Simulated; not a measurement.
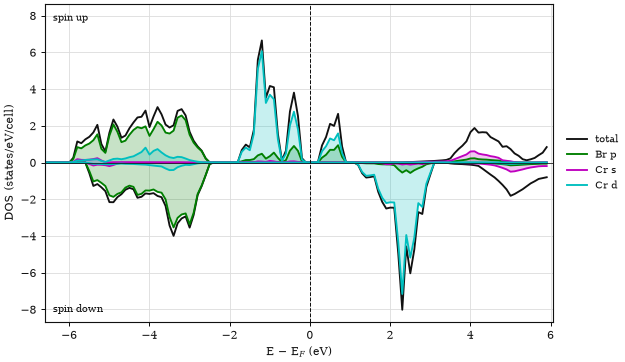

Density of states. Energies are counted from the Fermi level. The partial curves are projected on Löwdin-orthogonalised atomic shells. Spin-down states are drawn negative.

The input:

```yaml
crystal:
  lattice:
    - [3.744669, -1.831055, 0.0]
    - [3.744669, 1.831055, 0.0]
    - [-0.726847, 0.0, 6.465946]
  atoms:
    - { symbol: Br, position: [0.354226, 0.354226, 0.766772] }
    - { symbol: Br, position: [0.645774, 0.645774, 0.233228] }
    - { symbol: Cr, position: [0.0, 0.0, 0.0], spin: 3.0 }
hamiltonian:
  xc: pbesol
  pseudopotentials: { kind: paw }
magnetization:
  spin_polarized: true
kpoints:
  mp_grid: { grid: [8, 8, 4] }
scf:
  occupations: { method: fermi_dirac, width: 0.05 }
  n_extra_bands: 7
output:
  forces: true
  stress: true
  eigenvalues: true
  dos: { projected: true, de: 0.05, nscf_kmesh: { grid: [12, 12, 6] } }
```

System: CrBr2, space group C2/m, 3 atoms in the primitive cell.

Level of theory: PBEsol, built-in PAW, collinear spin, ferromagnetic start, no spin-orbit coupling, 8×8×4 k mesh in the self-consistent step, 420 eV cutoff.

Is there a gap at the Fermi level, and how wide?

There is a gap; over the k points computed it is 0.40 eV.

What is the character of the states on either side of the gap?

By projected weight, the top eV of the valence band is Cr d (84 %) and Br p (14 %); the bottom eV of the conduction band is Cr d (63 %) and Br p (34 %). Both edges come from the same d shell, so this is a d–d gap.

Is the cell magnetic? Give the net moment.

The two spin channels differ: the cell has a net moment of 4.0 μB, with spin up in the majority.

Where is the centre of the Cr d band?

Over the range shown, the centre of the Cr d weight lies 0.2 eV above the Fermi level, and about 46 % of the shell is filled. The centres of the two spins are 3.2 eV apart (the exchange splitting).

The density of states comes from the program's own step for it, whose mesh and broadening can differ from those of the self-consistent step. The run ends ferromagnetic, with 4.00 μB a cell. Spin-orbit coupling is left out, which matters for Br. The magnetic state is the one that this start led to; another may lie lower. The PAW data sets were made with another functional. LDA, GGA and most meta-GGA functionals understate gaps. The cell is a database's computed one.

The run behind this (3 atoms in its input) took 15 s of wall time on 2 threads of Intel Xeon Platinum 8488C (Sapphire Rapids), with a peak memory of 0.7 GiB. The command was `dft run input.yaml --threads 2 --pin off --max-ram 5632MiB --backend cpu --events-out ev --progress --plain --runs-dir out`. The host was shared, and the program was a development build.
